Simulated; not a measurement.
# CuO: density-of-states calculation (part 2 of 3)

Continued. System: CuO (4 atoms in the cell). Method: DFT PBE+U by linear response, scalar-relativistic, plane waves, PAW, spin-polarised; cutoff 420 eV, 10×10×6 k-mesh, Gaussian smearing of 0.05 eV, collinear spins. The structure derives from an entry of the Crystallography Open Database. It belongs to a series of runs on one base structure; here: U by linear-response.

Geometry of the input (Å; fractional positions):
```
2.2939  -1.7301  0.0420
2.2939  1.7301  0.0420
-0.7512  0.0000  5.1076
Cu -0.0057  0.4942  0.0018
Cu 0.4942  -0.0057  0.5018
O  0.5544  0.4341  0.2519
O  0.4341  0.5544  0.7519
```

What the program printed, continued:
```
SCF iter   1: F=—  HF=-14378.151984 eV  |F-HF|=—  |Δ(HF+E_count)|=         —  Δρ=1.33e-1 (↑6.53e-2 ↓1.33e-1)  dr2=2.72e0  dr2_m=3.25e0  M=0.399 μB ∫|m|=0.442 μB  β_m=0.30  ethr=3.10e-3  ⟨swp⟩=5.6  Hψ=39285  notcnv=0  defer=34
preconditioner: auto → Kerker (q_TF=auto, 2.824 Å⁻¹)  [metal: Δε(μ)=0.006 eV  Ē_g=15.601 eV  σ=0.050 eV  W_gap=0.07  n_scr=18 (ndim 8)  ℏωp=34.0 eV  f_vac=0.000  D(μ)=1.50/eV (n_scr^D=12)]
spin=Collinear: Kerker preconditioning applied to the charge; magnetization (m = ρ↑ − ρ↓) channel mixes plain (no charge-response kernel on spin).
SCF iter   2: F=—  HF=-14378.004381 eV  |F-HF|=—  |Δ(HF+E_count)|=   1.48e-1  Δρ=6.58e-2 (↑6.21e-2 ↓6.58e-2)  dr2=2.04e-1  dr2_m=1.41e0  M=0.497 μB ∫|m|=0.538 μB  β_m=0.30  ethr=3.10e-3  ⟨swp⟩=2.0  Hψ=18562  notcnv=0  defer=675
SCF iter   3: F=—  HF=-14378.248636 eV  |F-HF|=—  |Δ(HF+E_count)|=   2.44e-1  Δρ=4.65e-2 (↑4.65e-2 ↓4.17e-2)  dr2=6.43e-2  dr2_m=6.70e-1  M=0.534 μB ∫|m|=0.569 μB  β_m=0.30  ethr=4.08e-4  ⟨swp⟩=2.9  Hψ=19222  notcnv=0  defer=664
SCF iter   4: F=—  HF=-14378.465211 eV  |F-HF|=—  |Δ(HF+E_count)|=   2.17e-1  Δρ=3.15e-2 (↑3.15e-2 ↓2.56e-2)  dr2=2.21e-2  dr2_m=2.99e-1  M=0.583 μB ∫|m|=0.613 μB  β_m=0.30  ethr=1.29e-4  ⟨swp⟩=2.4  Hψ=21439  notcnv=0  defer=664
SCF iter   5: F=—  HF=-14378.550510 eV  |F-HF|=—  |Δ(HF+E_count)|=   8.53e-2  Δρ=2.30e-2 (↑2.30e-2 ↓1.42e-2)  dr2=2.98e-2  dr2_m=1.27e-1  M=0.632 μB ∫|m|=0.660 μB  β_m=0.30  ethr=4.41e-5  ⟨swp⟩=2.1  Hψ=18890  notcnv=0  defer=662
SCF iter   6: F=—  HF=-14378.594123 eV  |F-HF|=—  |Δ(HF+E_count)|=   4.36e-2  Δρ=1.50e-2 (↑1.50e-2 ↓9.40e-3)  dr2=1.62e-2  dr2_m=5.40e-2  M=0.675 μB ∫|m|=0.701 μB  β_m=0.30  ethr=4.41e-5  ⟨swp⟩=1.8  Hψ=13229  notcnv=0  defer=662
SCF iter   7: F=—  HF=-14378.621116 eV  |F-HF|=—  |Δ(HF+E_count)|=   2.70e-2  Δρ=1.43e-2 (↑4.65e-3 ↓1.43e-2)  dr2=3.05e-2  dr2_m=3.03e-2  M=0.680 μB ∫|m|=0.704 μB  β_m=0.30  ethr=3.24e-5  ⟨swp⟩=2.0  Hψ=17785  notcnv=0  defer=663
SCF iter   8: F=—  HF=-14378.632453 eV  |F-HF|=—  |Δ(HF+E_count)|=   1.13e-2  Δρ=5.46e-3 (↑5.46e-3 ↓4.63e-3)  dr2=9.66e-4  dr2_m=9.30e-3  M=0.750 μB ∫|m|=0.773 μB  β_m=1.00  ethr=3.24e-5  ⟨swp⟩=2.0  Hψ=19124  notcnv=0  defer=668
SCF iter   9: F=—  HF=-14378.648235 eV  |F-HF|=—  |Δ(HF+E_count)|=   1.58e-2  Δρ=4.94e-3 (↑3.96e-3 ↓4.94e-3)  dr2=6.11e-3  dr2_m=5.78e-3  M=0.842 μB ∫|m|=0.868 μB  β_m=1.00  ethr=1.93e-6  ⟨swp⟩=2.1  Hψ=18999  notcnv=0  defer=669
SCF iter  10: F=—  HF=-14378.667546 eV  |F-HF|=—  |Δ(HF+E_count)|=   1.93e-2  Δρ=8.40e-3 (↑5.18e-3 ↓8.40e-3)  dr2=2.97e-2  dr2_m=9.70e-3  M=0.959 μB ∫|m|=0.986 μB  β_m=1.00  ethr=1.93e-6  ⟨swp⟩=2.1  Hψ=18327  notcnv=0  defer=669
SCF iter  11: F=—  HF=-14378.692533 eV  |F-HF|=—  |Δ(HF+E_count)|=   2.50e-2  Δρ=1.19e-2 (↑6.84e-3 ↓1.19e-2)  dr2=7.30e-2  dr2_m=1.40e-2  M=1.097 μB ∫|m|=1.124 μB  β_m=1.00  ethr=1.93e-6  ⟨swp⟩=2.1  Hψ=17625  notcnv=0  defer=668
SCF iter  12: F=—  HF=-14378.740438 eV  |F-HF|=—  |Δ(HF+E_count)|=   4.79e-2  Δρ=2.05e-2 (↑1.14e-2 ↓2.05e-2)  dr2=2.27e-1  dr2_m=3.74e-2  M=1.320 μB ∫|m|=1.348 μB  β_m=1.00  ethr=1.93e-6  ⟨swp⟩=2.0  Hψ=19229  notcnv=0  defer=668
SCF iter  13: F=—  HF=-14378.819179 eV  |F-HF|=—  |Δ(HF+E_count)|=   7.87e-2  Δρ=2.87e-2 (↑1.61e-2 ↓2.87e-2)  dr2=4.96e-1  dr2_m=5.72e-2  M=1.584 μB ∫|m|=1.616 μB  β_m=1.00  ethr=1.93e-6  ⟨swp⟩=2.0  Hψ=19695  notcnv=0  defer=668
SCF iter  14: F=—  HF=-14378.954073 eV  |F-HF|=—  |Δ(HF+E_count)|=   1.35e-1  Δρ=3.87e-2 (↑2.17e-2 ↓3.87e-2)  dr2=9.97e-1  dr2_m=7.64e-2  M=1.859 μB ∫|m|=1.898 μB  β_m=1.00  ethr=1.93e-6  ⟨swp⟩=2.0  Hψ=20162  notcnv=0  defer=663
SCF iter  15: F=—  HF=-14379.169335 eV  |F-HF|=—  |Δ(HF+E_count)|=   2.15e-1  Δρ=4.53e-2 (↑2.89e-2 ↓4.53e-2)  dr2=1.68e0  dr2_m=4.28e-2  M=1.996 μB ∫|m|=2.048 μB  β_m=1.00  ethr=1.93e-6  ⟨swp⟩=2.0  Hψ=21190  notcnv=0  defer=666
SCF iter  16: F=—  HF=-14379.417594 eV  |F-HF|=—  |Δ(HF+E_count)|=   2.48e-1  Δρ=4.83e-2 (↑3.66e-2 ↓4.83e-2)  dr2=2.27e0  dr2_m=1.40e-2  M=2.000 μB ∫|m|=2.065 μB  β_m=0.30  ethr=1.93e-6  ⟨swp⟩=2.0  Hψ=20229  notcnv=0  defer=680
Mixer restart at iter 16: flushing history
spin-set hold released at iteration 16 (site moments' squared step at or under half its running peak, from the soft ceiling on): the magnetisation degrees of freedom join the quasi-Newton model from the next iteration; the mixer history was flushed
SCF iter  17: F=—  HF=-14379.184747 eV  |F-HF|=—  |Δ(HF+E_count)|=   2.33e-1  Δρ=1.84e-2 (↑1.70e-2 ↓1.84e-2)  dr2=4.61e-1  dr2_m=7.82e-4  M=2.000 μB ∫|m|=2.060 μB  β_m=0.42  ethr=1.93e-6  ⟨swp⟩=4.2  Hψ=32043  notcnv=0  defer=768
SCF iter  18: F=—  HF=-14379.165466 eV  |F-HF|=—  |Δ(HF+E_count)|=   1.93e-2  Δρ=1.31e-2 (↑8.88e-3 ↓1.31e-2)  dr2=1.72e-1  dr2_m=2.58e-3  M=2.000 μB ∫|m|=2.066 μB  β_m=0.50  ethr=1.93e-6  ⟨swp⟩=3.0  Hψ=25175  notcnv=0  defer=866
SCF iter  19: F=—  HF=-14379.134540 eV  |F-HF|=—  |Δ(HF+E_count)|=   3.09e-2  Δρ=3.71e-3 (↑3.71e-3 ↓3.53e-3)  dr2=1.26e-2  dr2_m=9.79e-4  M=2.000 μB ∫|m|=2.070 μB  β_m=0.65  ethr=1.93e-6  ⟨swp⟩=2.9  Hψ=25241  notcnv=0  defer=867
SCF iter  20: F=—  HF=-14379.134101 eV  |F-HF|=—  |Δ(HF+E_count)|=   4.39e-4  Δρ=1.59e-3 (↑1.51e-3 ↓1.59e-3)  dr2=1.64e-3  dr2_m=5.97e-6  M=2.000 μB ∫|m|=2.069 μB  β_m=0.83  ethr=1.93e-6  ⟨swp⟩=2.0  Hψ=23119  notcnv=0  defer=867
SCF iter  21: F=—  HF=-14379.136072 eV  |F-HF|=—  |Δ(HF+E_count)|=   1.97e-3  Δρ=1.07e-3 (↑3.99e-4 ↓1.07e-3)  dr2=3.27e-4  dr2_m=9.00e-5  M=2.000 μB ∫|m|=2.068 μB  β_m=0.91  ethr=1.93e-6  ⟨swp⟩=2.0  Hψ=17712  notcnv=0  defer=867
SCF iter  22: F=—  HF=-14379.136125 eV  |F-HF|=—  |Δ(HF+E_count)|=   5.32e-5  Δρ=1.61e-4 (↑8.82e-5 ↓1.61e-4)  dr2=1.11e-5  dr2_m=2.89e-6  M=2.000 μB ∫|m|=2.069 μB  β_m=0.96  ethr=6.53e-7  ⟨swp⟩=2.1  Hψ=15731  notcnv=0  defer=867
SCF iter  23: F=—  HF=-14379.136142 eV  |F-HF|=—  |Δ(HF+E_count)|=   1.61e-5  Δρ=5.35e-5 (↑1.68e-5 ↓5.35e-5)  dr2=9.99e-7  dr2_m=2.42e-7  M=2.000 μB ∫|m|=2.069 μB  β_m=0.98  ethr=2.22e-8  ⟨swp⟩=2.1  Hψ=17566  notcnv=0  defer=867
SCF iter  24: F=—  HF=-14379.136144 eV  |F-HF|=—  |Δ(HF+E_count)|=   2.61e-6  Δρ=1.81e-5 (↑6.92e-6 ↓1.81e-5)  dr2=7.53e-8  dr2_m=2.82e-8  M=2.000 μB ∫|m|=2.069 μB  β_m=0.99  ethr=2.00e-10  ⟨swp⟩=10.2  Hψ=75289  notcnv=0
SCF iter  25: F=—  HF=-14379.136145 eV  |F-HF|=—  |Δ(HF+E_count)|=   7.98e-7  Δρ=1.92e-5 (↑4.30e-6 ↓1.92e-5)  dr2=1.56e-7  dr2_m=2.46e-8  M=2.000 μB ∫|m|=2.069 μB  β_m=0.99  ethr=1.51e-10  ⟨swp⟩=7.6  Hψ=63859  notcnv=0
SCF iter  26: F=-14379.136145 eV  HF=-14379.136145 eV  |F-HF|=8.89e-10  |Δ(HF+E_count)|=   1.27e-7  Δρ=3.03e-6 (↑3.03e-6 ↓2.15e-6)  dr2=7.99e-9  dr2_m=3.50e-10  M=2.000 μB ∫|m|=2.069 μB  ethr=1.51e-10  ⟨swp⟩=5.3  Hψ=64317  notcnv=0
SCF 2 converged in 26 iterations: F = -14379.136145 eV  dr2 = 7.99e-9
SCF converged after 26 iterations
Magnetization: 2.0000 μB (26.0000 up, 24.0000 down)
Absolute magnetization: 2.0402 μB (∫|ρ↑−ρ↓|, with the PAW one-centre terms)
Spin contamination: 0.0023 ħ² per cell (⟨S²⟩ above its minimum at these occupations)
Per-site moments (μB) at R_I (Å): [(0.684175796981362, 0.799497566118705), (0.684175796981362, 0.7994975661187053), (0.2811997922995612, 0.799497566118705), (0.28119979229956144, 0.7994975661187051)]
Free energy (F): -14379.136145 eV
Harris-Foulkes:  -14379.136145 eV  (|F-HF|=8.89e-10)
Internal energy: -14379.136145 eV  (E = F + TS)
E sigma→0 (E₀):  -14379.136145 eV
Fermi energy:    12.106354 eV
--- Per-component energies (eV) ---
  E_band       = -949.819781
  E_kinetic    = 943.852264
  E_local      = -9691.426346  (includes V_loc(G=0)·N_el)
  E_nonlocal   = 871.903940
  E_hartree    = 4190.816468
  E_xc         = -324.556898
  E_vxc        = -416.679458  (∫ρ·V_xc dr)
  E_hubbard    = 2.556014  (on-site DFT+U / exact-exchange correction)
  E_vhub       = -80.961351  (the Hubbard potential's part of the band-sum identity)
  E_paw        = -3633.653710  (= ΣΔE_a)
  E_vpaw       = -958.152332  (= ΣTr[D̂ρ^β])
  E_aug_tail   = 0.005607  (compensation charges beyond the density's cutoff)
  E_ewald      = -6738.633485
  E_smearing   = -0.000000  (= −TS)
  E_closure    = -0.000000  (closes the sum)
  Σ components = -14379.136145   (vs F -14379.136145, Δ=0.00e0)
--- Forces (eV/Å), atoms counted from 1 ---
  atom   1  Cu     0.00000000     0.00000000     0.00000000
  atom   2  Cu     0.00000000     0.00000000     0.00000000
  atom   3  O      0.00000000    -0.13275098    -0.00000000
  atom   4  O     -0.00000000     0.13275098     0.00000000
  max |Σ_I F_I| component: 1.03e-25 eV/Å
--- Stress (GPa, compression-positive) ---
       12.784813       0.000000      -0.575670
        0.000000      10.530377       0.000000
       -0.575455       0.000000      12.796371
  P = ⅓ Tr σ = 12.0372 GPa (120.372 kbar)
--- Band table (eV; the first three rows and the last of 344) ---
  k-point 0 ↑: bands = ["-101.4089", "-101.4069", "-59.1698", "-59.1657", "-59.1252", "-59.1218", "-57.9520", "-57.9512", "-7.7747", "-6.2996", "2.0256", "2.3329", "2.6429", "3.6993", "3.9928", "4.1976", "4.4384", "4.5800", "4.6992", "4.8497", "7.0664", "9.2098", "9.2456", "9.6106", "11.1168", "11.6122", "13.4848", "18.4548", "20.0279", "26.0148", "27.4826", "28.4169"]
  k-point 1 ↑: bands = ["-101.4085", "-101.4068", "-59.1695", "-59.1659", "-59.1250", "-59.1221", "-57.9520", "-57.9513", "-7.6928", "-6.4218", "2.1964", "2.3700", "2.6367", "3.6511", "3.9982", "4.1788", "4.4574", "4.5584", "4.6832", "4.8235", "7.0954", "9.1717", "9.3080", "9.3678", "11.0550", "11.4993", "13.9285", "17.8464", "20.8047", "26.0365", "27.2964", "27.3746"]
  k-point 2 ↑: bands = ["-101.4077", "-101.4068", "-59.1687", "-59.1667", "-59.1245", "-59.1228", "-57.9518", "-57.9514", "-7.4595", "-6.7329", "2.4380", "2.6076", "2.6501", "3.4777", "4.0122", "4.1189", "4.5083", "4.5321", "4.6568", "4.7613", "7.2345", "8.3290", "9.5455", "9.6325", "10.9124", "11.2117", "14.8639", "16.8877", "22.2274", "25.5016", "26.4887", "26.9629"]
  k-point 171 ↓: bands = ["-100.4796", "-100.4796", "-57.9822", "-57.9822", "-57.9667", "-57.9667", "-57.6294", "-57.6294", "-5.5651", "-5.5651", "3.6953", "3.6953", "4.0862", "4.0862", "4.7602", "4.7602", "5.3229", "5.3229", "7.4840", "7.4840", "8.1761", "8.1761", "9.5110", "9.5110", "13.2642", "13.2642", "17.1449", "17.1449", "21.5645", "21.5645", "25.7404", "25.7404"]
Occupation matrices written to [file]
--- Löwdin populations: 4 sites ---
  site symbol       q [e]    m [muB]
     0     Cu     17.8875     0.6249
     1     Cu     17.8875     0.6249
     2      O      6.9921     0.3680
     3      O      6.9921     0.3680
  spilling = 0.004816 (of n_electrons = 50.000000)
--- Occupation matrices: 2 shells (run DFT+U table (all-electron-ortho-atomic); ε = 3.18e-3) ---
  Cu0 d_3D: site group Ci (-1)
  Cu0 d_3D up     Tr n = 4.9761  λ = 0.987 0.994 0.998 0.998 0.999  [xy 0.75 Ag(1.00) | xz 0.62 Ag(1.00) | 3× x2-y2 0.31 Ag(1.00)]
  Cu0 d_3D dn     Tr n = 4.3364  λ = 0.359 0.985 0.997 0.997 0.998  [xz 0.61 Ag(1.00) | xy 0.74 Ag(1.00) | 3× x2-y2 0.30 Ag(1.00)]
  Cu1 d_3D: site group Ci (-1)
  Cu1 d_3D up     Tr n = 4.9761  λ = 0.987 0.994 0.998 0.998 0.999  [xy 0.75 Ag(1.00) | xz 0.62 Ag(1.00) | 3× x2-y2 0.31 Ag(1.00)]
  Cu1 d_3D dn     Tr n = 4.3364  λ = 0.359 0.985 0.997 0.997 0.998  [xz 0.61 Ag(1.00) | xy 0.74 Ag(1.00) | 3× x2-y2 0.30 Ag(1.00)]
  Tr n, λ and their labels are of the run-group-symmetrised matrices; stabiliser: 4 of 8 elements of G0×{1,Θ} (closed), max defect 3.8e-15 at τ = 6.7e-4
```

File populations.tsv:
```
# site	symbol	l	j	q_up	q_dn
# orbitals = lowdin
# n_electrons = 50.000000
# spilling = 0.004816
# projection_atom_Cu: [Ne] 3s2 3p6 3d10 4s1
# projection_atom_O: [He] 2s2 2p4
0	Cu	0_3S	-	0.998590	0.998567
0	Cu	0_4S	-	0.281090	0.289524
0	Cu	1_3P	-	2.999267	2.999137
0	Cu	2_3D	-	4.977261	4.344079
1	Cu	0_3S	-	0.998590	0.998567
1	Cu	0_4S	-	0.281090	0.289524
1	Cu	1_3P	-	2.999267	2.999137
1	Cu	2_3D	-	4.977261	4.344079
2	O	0_2S	-	0.930957	0.896096
2	O	1_2P	-	2.749108	2.415930
3	O	0_2S	-	0.930957	0.896096
3	O	1_2P	-	2.749108	2.415930
```

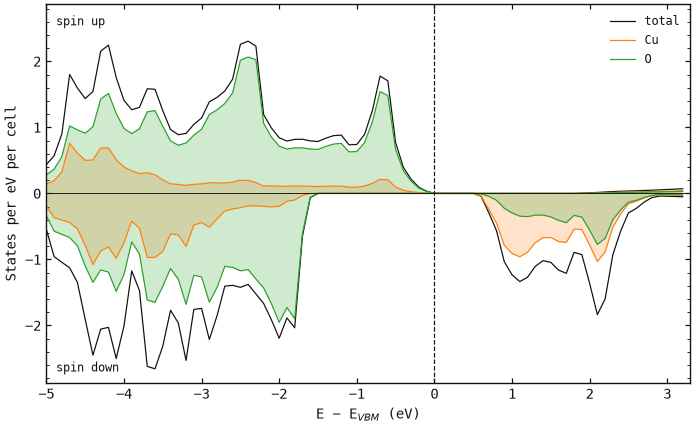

Fig. 1: Density of states (projected on Löwdin-orthogonalised atomic shells), with energies from the valence-band top. There is a gap of 0.60 eV on the k-point mesh.

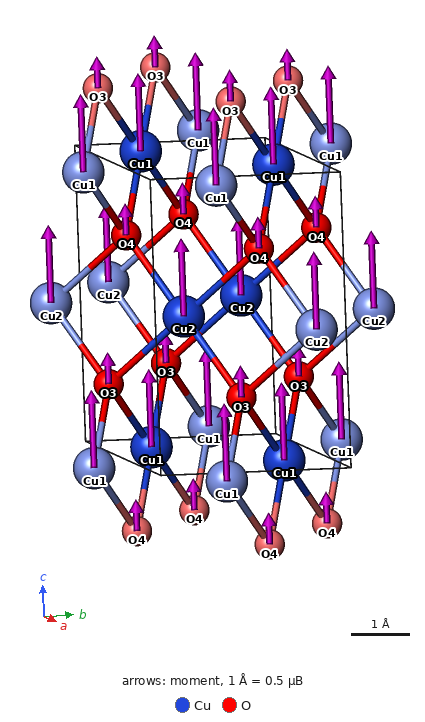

Fig. 2: Magnetic moments of the sites as pink arrows (ball-and-stick view of the cell 2 times as large as that of the calculation, set on its symmetry axes, seen slightly off an axis; neighbours outside the cell are drawn fainter; atoms are numbered from 1 in the order of the input); small moments hardly show. The run is collinear, so the axis drawn is arbitrary. Site moments: Cu1, Cu2 (0.68 μB); O3, O4 (0.28 μB). They are counted near the atoms and needn't add up to the moment of the cell.

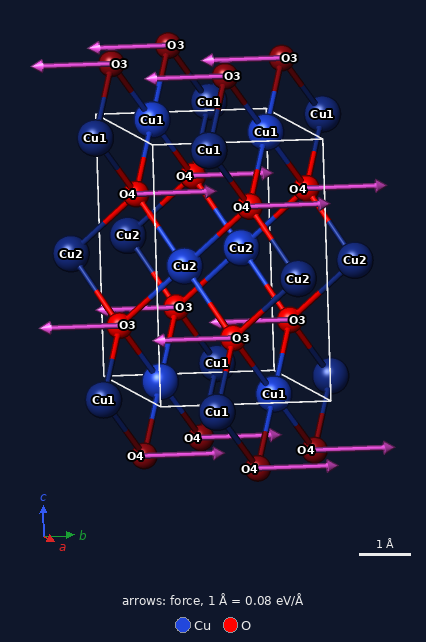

Fig. 3: Forces on the atoms as pink arrows (ball-and-stick view of the cell 2 times as large as that of the calculation, set on its symmetry axes, seen slightly off an axis; neighbours outside the cell are drawn fainter; atoms are numbered from 1 in the order of the input). The largest act on O3, O4 (0.13 eV/Å). The geometry is not a stationary point of this energy.

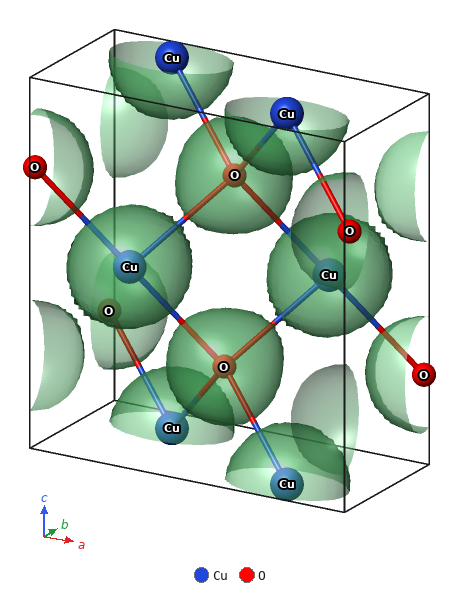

Fig. 4: Isosurface of the valence pseudo-density at 0.8 e/Å³ (green), seen slightly off an axis. Sticks mark near contacts. The outline is the cell set on symmetry axes. At this value the density breaks into separate islands; it holds about 85 % of the electrons treated as valence (semicore included). It is pinched off along the Cu–O (1.94 Å) contacts. On the grid the lowest density along these lines, outside the cores, is 0.66 e/Å³ (Cu–O, 1.94 Å). In a PAW calculation such maps are meaningful between the atoms, not at the nuclei.

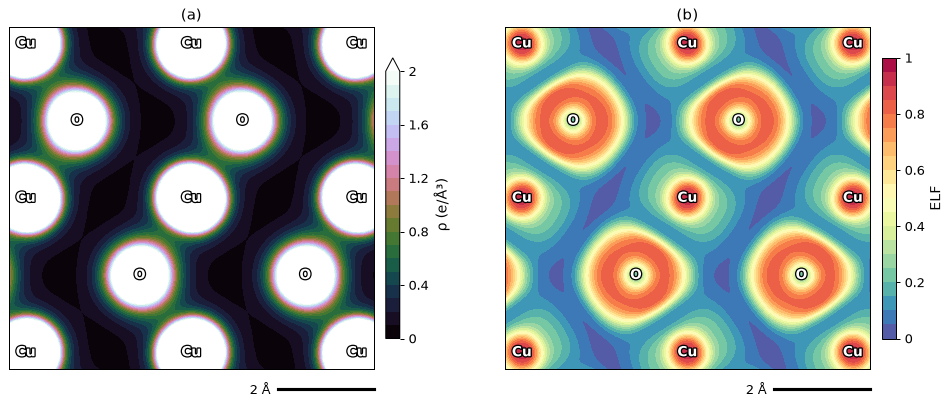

Fig. 5: (a) valence pseudo-density; (b) ELF on the (101̄) plane of the conventional cell. Atoms in the plane: Cu and O. Cu–O (1.94 Å): ρ is about 0.66 e/Å³ halfway; the ELF is about 0.20 at the midpoint. Away from the nuclei the density in this plane falls to 0.06 e/Å³ at its lowest. The strong features right at Cu lie inside the PAW spheres (semicore, d or f shells) and say nothing about bonding.

Time and hardware: the run behind this (4 atoms in its input) took 7.8 min on 4 threads of Arm Neoverse V1, with a peak memory of 1.6 GiB. Launch command: `dft run input.yaml --threads 4 --pin off --max-ram 6144MiB --backend cpu --events-out ev --progress --plain --runs-dir out`. The host was shared, so the time is rough. The program was a development build.
